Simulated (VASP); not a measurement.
Geometry relaxation, with input and output: TiSi2 (part 1 of 3)

System: TiSi2 (Fddd, 6 atoms in the cell).
Method: Kohn-Sham DFT of a periodic cell, AM05, VASP PAW PBE potentials, recommended, no spin polarisation (VASP 6.6.1).

The structure derives from a Materials Project entry. It belongs to a series of runs on one base structure; here: xc = AM05.

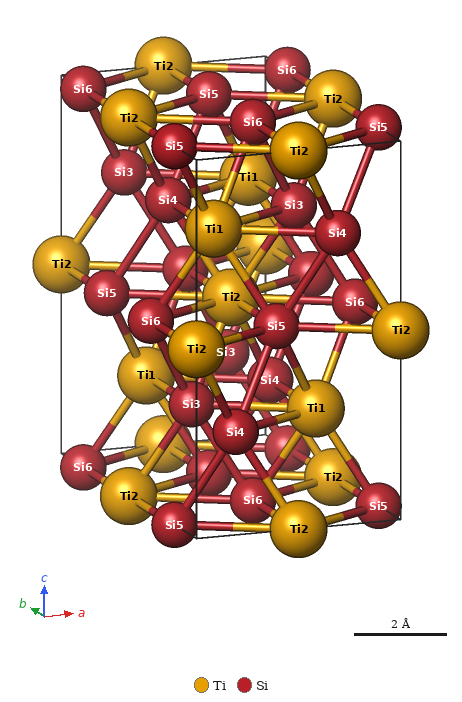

Fig. 1: The structure as given in the input (ball-and-stick view of the cell 4 times as large as that of the calculation, set on its symmetry axes, seen slightly off an axis; atoms are numbered from 1 in the order of the input).

## Summary

| quantity | value |
| --- | --- |
| outcome | converged |
| space group (tolerance 0.01 Å) | Fddd (70) |
| electrons treated | 40 |
| free energy | −42.8952 eV |
| Fermi energy | 10.312 eV |
| gap on the k-point mesh | none (metallic) |
| pressure | 0.01 GPa |
| final volume | 82.07 Å³ |
| largest force (length of the vector) at the end | 0.006 eV/Å |
| final cell | a = 5.891 Å, b = 4.877 Å, c = 4.704 Å, α = 75.86°, β = 53.40°, γ = 50.74° |
| hardware | 1 thread of Intel Xeon (Granite Rapids), 64 GiB of memory available, shared host |
| wall time | 3 min |
| peak memory | 0.29 GiB |

## INCAR
```
SYSTEM = TiSi2
ALGO     = Normal         ! electronic algorithm
EDIFF    = 1E-6           ! SCF threshold, eV
EDIFFG   = -0.01          ! ionic threshold
ENCUT    = 600            ! plane-wave cutoff, eV
GGA      = AM             ! functional
IBRION   = 2              ! ionic algorithm
ISIF     = 3              ! what is computed and relaxed
ISMEAR   = -1             ! smearing method
LASPH    = .True.         ! aspherical terms in the spheres
LCHARG   = .False.        ! write CHGCAR
LREAL    = .False.        ! projectors in reciprocal space
LWAVE    = .False.        ! write WAVECAR
NELM     = 80             ! most SCF steps
NSW      = 60             ! ionic steps
PREC     = Accurate       ! precision mode
SIGMA    = 0.05           ! smearing width, eV
```

## KPOINTS
```
k-points
0
Gamma
  5 5 5
  0 0 0
```

## POSCAR
```
TiSi2
1.0
    0.0000000000      4.1175163063      4.2628978354
    2.3895119538      0.0000000000      4.2628978354
    2.3895119538      4.1175163063      0.0000000000
Ti Si
2 4
Direct
    0.7500000000      0.7500000000      0.7500000000
    0.5000000000      0.5000000000      0.5000000000
    0.4125656100      0.0874343900      0.4125656100
    0.0874343900      0.4125656100      0.0874343900
    0.1625656100      0.8374343900      0.1625656100
    0.8374343900      0.1625656100      0.8374343900
```

Command:
```bash
cat potpaw_PBE.64/Ti_sv/POTCAR potpaw_PBE.64/Si/POTCAR > POTCAR
mpirun -np 1 vasp_std > vasp.out
```

## OSZICAR
```
N       E                     dE             d eps       ncg     rms          rms(c)
DAV:   1     0.405634619622E+03    0.40563E+03   -0.21146E+04  1296   0.196E+03
DAV:   2     0.568516447303E+01   -0.39995E+03   -0.39637E+03  1296   0.525E+02
DAV:   3    -0.432364409169E+02   -0.48922E+02   -0.48154E+02  2320   0.144E+02
DAV:   4    -0.464619279419E+02   -0.32255E+01   -0.32151E+01  1856   0.359E+01
DAV:   5    -0.466850836687E+02   -0.22316E+00   -0.22314E+00  2040   0.795E+00    0.193E+01
DAV:   6    -0.435967213475E+02    0.30884E+01   -0.43680E+01  1848   0.499E+01    0.708E+00
DAV:   7    -0.429685884990E+02    0.62813E+00   -0.87815E+00  1720   0.216E+01    0.518E+00
DAV:   8    -0.428808971579E+02    0.87691E-01   -0.92095E-01  1808   0.803E+00    0.109E+00
DAV:   9    -0.428716889131E+02    0.92082E-02   -0.16374E-01  1904   0.349E+00    0.517E-01
DAV:  10    -0.428721008766E+02   -0.41196E-03   -0.51912E-03  1728   0.629E-01    0.190E-01
DAV:  11    -0.428720632659E+02    0.37611E-04   -0.35515E-03  2144   0.467E-01    0.125E-01
DAV:  12    -0.428720243367E+02    0.38929E-04   -0.89457E-04  1888   0.236E-01    0.154E-02
DAV:  13    -0.428720211978E+02    0.31389E-05   -0.53464E-05  1888   0.670E-02    0.164E-02
DAV:  14    -0.428720209069E+02    0.29088E-06   -0.69956E-06  1728   0.218E-02
   1 F= -.42872021E+02 E0= -.42861699E+02  d E =-.428720E+02
       N       E                     dE             d eps       ncg     rms          rms(c)
DAV:   1    -0.434453743533E+02   -0.57335E+00   -0.13930E+01  2048   0.442E+01    0.666E+00
DAV:   2    -0.429897429617E+02    0.45563E+00   -0.56598E+00  2032   0.213E+01    0.193E+00
DAV:   3    -0.428863194933E+02    0.10342E+00   -0.91162E-01  1824   0.655E+00    0.101E+00
DAV:   4    -0.428762131382E+02    0.10106E-01   -0.14319E-01  2256   0.289E+00    0.484E-01
DAV:   5    -0.428807370363E+02   -0.45239E-02   -0.16424E-02  1680   0.101E+00    0.202E-01
DAV:   6    -0.428846125993E+02   -0.38756E-02   -0.88582E-03  1928   0.416E-01    0.116E-01
DAV:   7    -0.428848958518E+02   -0.28325E-03   -0.20793E-03  2008   0.279E-01    0.229E-02
DAV:   8    -0.428848930990E+02    0.27528E-05   -0.10890E-04  1864   0.748E-02    0.147E-02
DAV:   9    -0.428848953309E+02   -0.22319E-05   -0.90659E-06  1680   0.277E-02    0.640E-03
DAV:  10    -0.428848946440E+02    0.68691E-06   -0.17359E-06  1544   0.106E-02
   2 F= -.42884895E+02 E0= -.42874367E+02  d E =-.128737E-01
       N       E                     dE             d eps       ncg     rms          rms(c)
DAV:   1    -0.429830201845E+02   -0.98125E-01   -0.21489E+00  2096   0.176E+01    0.271E+00
DAV:   2    -0.429173899101E+02    0.65630E-01   -0.11419E+00  2040   0.914E+00    0.855E-01
DAV:   3    -0.428938688157E+02    0.23521E-01   -0.19358E-01  1752   0.299E+00    0.374E-01
DAV:   4    -0.428926388510E+02    0.12300E-02   -0.17942E-02  2272   0.966E-01    0.141E-01
DAV:   5    -0.428934571110E+02   -0.81826E-03   -0.20664E-03  1704   0.272E-01    0.895E-02
DAV:   6    -0.428940182288E+02   -0.56112E-03   -0.16381E-03  1944   0.169E-01    0.363E-02
DAV:   7    -0.428940479056E+02   -0.29677E-04   -0.16619E-04  1992   0.735E-02    0.757E-03
DAV:   8    -0.428940485045E+02   -0.59887E-06   -0.91745E-06  1560   0.197E-02
   3 F= -.42894049E+02 E0= -.42883490E+02  d E =-.220276E-01
       N       E                     dE             d eps       ncg     rms          rms(c)
DAV:   1    -0.429015809988E+02   -0.75331E-02   -0.33037E-01  1432   0.627E+00    0.591E-01
DAV:   2    -0.428970755413E+02    0.45055E-02   -0.28362E-02  1600   0.166E+00    0.291E-01
DAV:   3    -0.428952018595E+02    0.18737E-02   -0.50037E-03  1848   0.583E-01    0.113E-01
DAV:   4    -0.428949824678E+02    0.21939E-03   -0.17315E-03  2048   0.346E-01    0.384E-02
DAV:   5    -0.428949875924E+02   -0.51245E-05   -0.16039E-04  1640   0.116E-01    0.263E-02
DAV:   6    -0.428949896210E+02   -0.20287E-05   -0.22036E-05  1992   0.353E-02    0.100E-02
DAV:   7    -0.428949877945E+02    0.18265E-05   -0.39524E-06  1544   0.224E-02    0.246E-03
DAV:   8    -0.428949874983E+02    0.29619E-06   -0.40405E-07  1000   0.653E-03
   4 F= -.42894987E+02 E0= -.42884390E+02  d E =-.938994E-03
       N       E                     dE             d eps       ncg     rms          rms(c)
DAV:   1    -0.428959198417E+02   -0.93205E-03   -0.33967E-02  1440   0.201E+00    0.188E-01
DAV:   2    -0.428954623605E+02    0.45748E-03   -0.28297E-03  1568   0.543E-01    0.936E-02
DAV:   3    -0.428952657981E+02    0.19656E-03   -0.50496E-04  1856   0.184E-01    0.345E-02
DAV:   4    -0.428952465676E+02    0.19230E-04   -0.17462E-04  2088   0.108E-01    0.128E-02
DAV:   5    -0.428952472522E+02   -0.68460E-06   -0.15414E-05  1632   0.363E-02    0.870E-03
DAV:   6    -0.428952485003E+02   -0.12480E-05   -0.19329E-06  1552   0.114E-02    0.310E-03
DAV:   7    -0.428952486372E+02   -0.13697E-06   -0.65133E-07   976   0.838E-03
   5 F= -.42895249E+02 E0= -.42884625E+02  d E =-.120013E-02
```

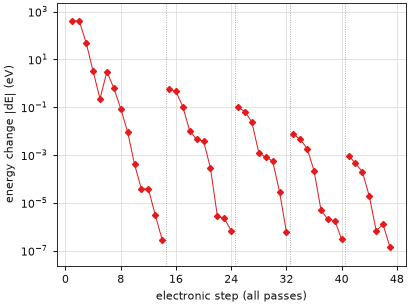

Fig. 2: Convergence of the self-consistent field: energy change |dE| against the electronic step. Each stretch between dotted lines is the SCF of one geometry step of a relaxation. The 5 ionic steps take 7 to 14 electronic steps each. The density is held fixed in the first few steps, and dE rises again when its update begins.

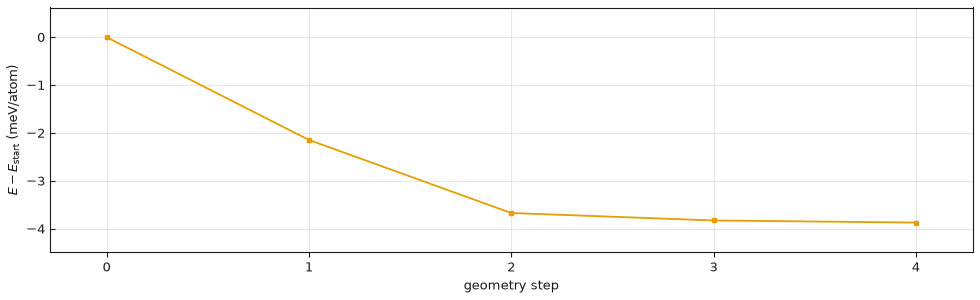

Fig. 3: Progress of the relaxation, step by step (steps are counted from 0).

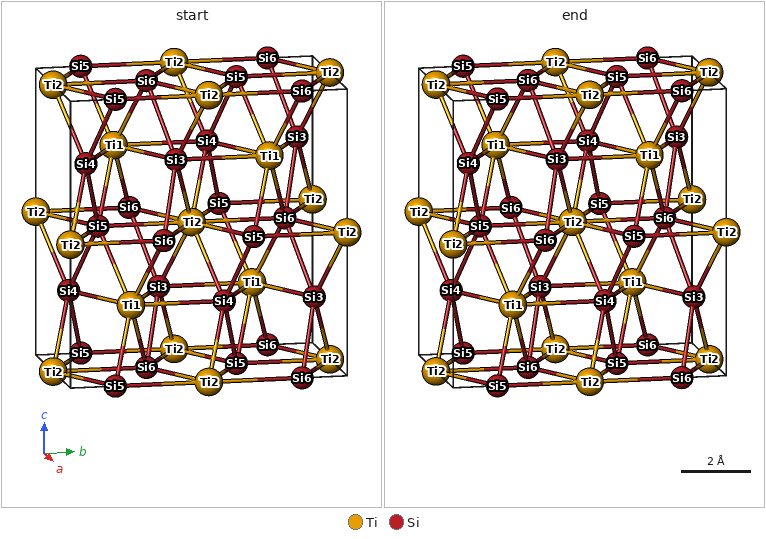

Fig. 4: Before (left) and after (right) the relaxation, at one scale (ball-and-stick view of the cell 4 times as large as that of the calculation, set on its symmetry axes, seen slightly off an axis). No atom moves by more than 0.005 Å relative to the cell. Cell: a 4.779 → 4.735 Å (−0.9 %), b 8.235 → 8.129 Å (−1.3 %), c 8.526 → 8.528 Å (0.0 %). Volume −2.2 %. Among the contacts that change: Ti1–Si3 2.779 → 2.743 Å, Ti1–Si5 2.547 → 2.540 Å, Si3–Si6 2.521 → 2.514 Å. The space group stays Fddd (No. 70). Over 4 geometry steps the energy falls by 3.9 meV per atom. The largest force component goes from 0.0069 to 0.0061 eV/Å. (Atoms are counted from 1 in the order of the input.)

## Parts of OUTCAR
```
SYSTEM = TiSi2
   EDIFF = 1E-6
   EDIFFG = -0.01
   ENCUT = 600
   GGA = AM
   IBRION = 2
   ISIF = 3
   ISMEAR = -1
   LASPH = .True.
   LREAL = .False.
   NELM = 80
   NSW = 60
   PREC = Accurate

 ion  position               nearest neighbor table
   1  0.750  0.750  0.750-   6 2.55   5 2.55   6 2.55   5 2.55   3 2.74   3 2.74   4 2.74   4 2.74
                             3 2.78   4 2.78
   2  0.500  0.500  0.500-   4 2.55   3 2.55   4 2.55   3 2.55   5 2.74   5 2.74   6 2.74   6 2.74
                             5 2.78   6 2.78
   3  0.413  0.087  0.413-   6 2.52   6 2.52   2 2.55   2 2.55   4 2.68   1 2.74   1 2.74   1 2.78
                             4 2.79   4 2.79
   4  0.087  0.413  0.087-   5 2.52   5 2.52   2 2.55   2 2.55   3 2.68   1 2.74   1 2.74   1 2.78
                             3 2.79   3 2.79
   5  0.163  0.837  0.163-   4 2.52   4 2.52   1 2.55   1 2.55   6 2.68   2 2.74   2 2.74   2 2.78
                             6 2.79   6 2.79
   6  0.837  0.163  0.837-   3 2.52   3 2.52   1 2.55   1 2.55   5 2.68   2 2.74   2 2.74   2 2.78
                             5 2.79   5 2.79

  LATTYP: Found a face centered orthorhombic cell.
 ALAT       =     4.7790239076
 B/A-ratio  =     1.7231620456
 C/A-ratio  =     1.7840035613

  Lattice vectors:

 A1 = (   0.0000000000,   4.1175163063,   4.2628978354)
 A2 = (   2.3895119538,   0.0000000000,   4.2628978354)
 A3 = (   2.3895119538,   4.1175163063,   0.0000000000)

Analysis of symmetry for initial positions (statically):
=====================================================================
 Subroutine PRICEL returns:
 Original cell was already a primitive cell.

 Routine SETGRP: Setting up the symmetry group for a
 face centered orthorhombic supercell.

 Subroutine GETGRP returns: Found  8 space group operations
 (whereof  4 operations were pure point group operations)
 out of a pool of  8 trial point group operations.

The static configuration has the point symmetry D_2 .
 The point group associated with its full space group is D_2h.

Analysis of symmetry for dynamics (positions and initial velocities):
=====================================================================
 Subroutine PRICEL returns:
 Original cell was already a primitive cell.

 Routine SETGRP: Setting up the symmetry group for a
 face centered orthorhombic supercell.

 Subroutine GETGRP returns: Found  8 space group operations
 (whereof  4 operations were pure point group operations)
 out of a pool of  8 trial point group operations.

The dynamic configuration has the point symmetry D_2 .
 The point group associated with its full space group is D_2h.

 Subroutine INISYM returns: Found  8 space group operations
 (whereof  4 operations are pure point group operations),
 and found     1 'primitive' translations

----------------------------------------------------------------------------------------

                                     Primitive cell

  volume of cell :      83.8841

  direct lattice vectors                    reciprocal lattice vectors
     0.000000000  4.117516306  4.262897835    -0.209247750  0.121432427  0.117291106
     2.389511954  0.000000000  4.262897835     0.209247750 -0.121432427  0.117291106
     2.389511954  4.117516306  0.000000000     0.209247750  0.121432427 -0.117291106

  length of vectors
     5.926739280  4.886928006  4.760641544     0.268863643  0.268863643  0.268863643

  position of ions in fractional coordinates (direct lattice)
     0.750000000  0.750000000  0.750000000
     0.500000000  0.500000000  0.500000000
     0.412565610  0.087434390  0.412565610
     0.087434390  0.412565610  0.087434390
     0.162565610  0.837434390  0.162565610
     0.837434390  0.162565610  0.837434390

  ion indices of the primitive-cell ions
   primitive index   ion index
                 1           1
                 2           2
                 3           3
                 4           4
                 5           5
                 6           6

----------------------------------------------------------------------------------------

 KPOINTS: k-points

Automatic generation of k-mesh.
 Grid dimensions read from file:
 generate k-points for:    5    5    5

 Generating k-lattice:

  Cartesian coordinates                     Fractional coordinates (reciprocal lattice)
    -0.041849550  0.024286485  0.023458221     0.200000000  0.000000000  0.000000000
     0.041849550 -0.024286485  0.023458221     0.000000000  0.200000000 -0.000000000
     0.041849550  0.024286485 -0.023458221     0.000000000 -0.000000000  0.200000000

  Length of vectors
     0.053772729  0.053772729  0.053772729

  Shift w.r.t. Gamma in fractional coordinates (k-lattice)
     0.000000000  0.000000000  0.000000000

 Subroutine IBZKPT returns following result:
 ===========================================

 Found     27 irreducible k-points:

 Following reciprocal coordinates:
            Coordinates               Weight
  0.000000  0.000000  0.000000      1.000000
  0.200000 -0.000000 -0.000000      8.000000
  0.400000  0.000000  0.000000      8.000000
  0.200000  0.200000  0.000000      2.000000
  0.400000  0.200000 -0.000000      8.000000
 -0.400000  0.200000  0.000000      8.000000
 -0.200000  0.200000  0.000000      4.000000
  0.400000  0.400000  0.000000      2.000000
 -0.400000  0.400000 -0.000000      4.000000
  0.200000  0.000000  0.200000      2.000000
  0.400000 -0.000000  0.200000      8.000000
 -0.400000  0.000000  0.200000      8.000000
 -0.200000  0.000000  0.200000      4.000000
  0.000000  0.200000  0.200000      2.000000
  0.400000  0.200000  0.200000      4.000000
 -0.400000  0.200000  0.200000      8.000000
 -0.200000  0.200000  0.200000      8.000000
 -0.400000  0.400000  0.200000      4.000000
 -0.200000  0.400000  0.200000      4.000000
  0.400000 -0.400000  0.200000      4.000000
  0.400000 -0.200000  0.200000      4.000000
  0.400000  0.000000  0.400000      2.000000
 -0.400000  0.000000  0.400000      4.000000
 -0.400000  0.200000  0.400000      4.000000
 [... further k-points ...]
   k-points           NKPTS =     27   k-points in BZ     NKDIM =     27   number of bands    NBANDS=     24
   number of dos      NEDOS =    301   number of ions     NIONS =      6
   total plane-waves  NPLWV =  76800
   dimension x,y,z NGX =    48 NGY =   40 NGZ =   40
   dimension x,y,z NGXF=    96 NGYF=   80 NGZF=   80
   ions per type =               2   4
   NGX,Y,Z   is equivalent  to a cutoff of  13.46, 13.61, 13.97 a.u.
   NGXF,Y,Z  is equivalent  to a cutoff of  26.93, 27.21, 27.94 a.u.
 SYSTEM =  TiSi2
   PREC   = accura    normal or accurate (medium, high low for compatibility)
   ISTART =      0    job   : 0-new  1-cont  2-samecut
   ICHARG =      2    charge: 1-file 2-atom 10-const
   ISPIN  =      1    spin polarized calculation?
   LNONCOLLINEAR =      F non collinear calculations
   LSORBIT =      F    spin-orbit coupling
   LASPH  =      T    aspherical Exc in radial PAW
   ENCUT  =  600.0 eV  44.10 Ry    6.64 a.u.  11.84  9.76  9.51*2*pi/ulx,y,z
   NELM   =     80;   NELMIN=  2; NELMDL= -5     # of ELM steps
   EDIFF  = 0.1E-05   stopping-criterion for ELM
   LREAL  =      F    real-space projection
   EDIFFG = -.1E-01   stopping-criterion for IOM
   NSW    =     60    number of steps for IOM
   IBRION =      2    ionic relax: 0-MD 1-quasi-New 2-CG
   NFREE  =      1    steps in history (QN), initial steepest desc. (CG)
   ISIF   =      3    stress and relaxation
   ISYM   =      2    0-nonsym 1-usesym 2-fastsym
   POTIM  = 0.5000    time-step for ionic-motion
   TEBEG  =    0.0;   TEEND  =   0.0 temperature during run
   PSTRESS=    0.0 pullay stress
   NELECT =      40.0000    total number of electrons
   NUPDOWN=      -1.0000    fix difference up-down
   EMIN   =  10.00;   EMAX   =-10.00  energy-range for DOS
   EFERMI =   0.00;   METHOD = LEGACY
   ISMEAR =    -1;   SIGMA  =   0.05  broadening in eV -4-tet -1-fermi 0-gaus
   EFERMI_NEDOS =   21; number of points for ismear=-14 and -15
   IALGO  =     38    algorithm
   IMIX   =      4    mixing-type and parameters
     AMIX     =   0.40;   BMIX     =  1.00
     AMIX_MAG =   1.60;   BMIX_MAG =  1.00
  volume/ion in A,a.u.               =      13.98        94.35
  Fermi-wavevector in a.u.,A,eV,Ry     =   1.278994  2.416947 22.256742  1.635824
  Thomas-Fermi vector in A             =   2.411504
   LORBIT       =      0    0 simple, 1 ext, 2 COOP (PROOUT), +10 PAW based schemes
   GGA     = AM    functional components
   LHFCALC =     F    Hartree Fock is set to
   AEXX    =    0.0000 exact exchange contribution
   IVDW    =     0    specifies the selected vdW correction
   LEPSILON=     F    determine dielectric tensor
   LRPA    =     F    only Hartree local field effects (RPA)
 conjugate gradient relaxation of ions
 non-spin polarized calculation
  energy-cutoff  :      600.00
  volume of cell :       83.88
 maximum number of plane-waves:      2827
   NGX = 23   NGY = 19   NGZ = 19

--------------------------------------- Ionic step        1  -------------------------------------------

 number of electron      39.9999999 magnetization

 Free energy of the ion-electron system (eV)
  ---------------------------------------------------
  ext. energy  EPLUGINS =         0.00000000
  ---------------------------------------------------
  free energy    TOTEN  =       -42.87202091 eV

  energy without entropy =      -42.85137760  energy(sigma->0) =      -42.86169926

------------------------ aborting loop because EDIFF is reached ----------------------------------------
```
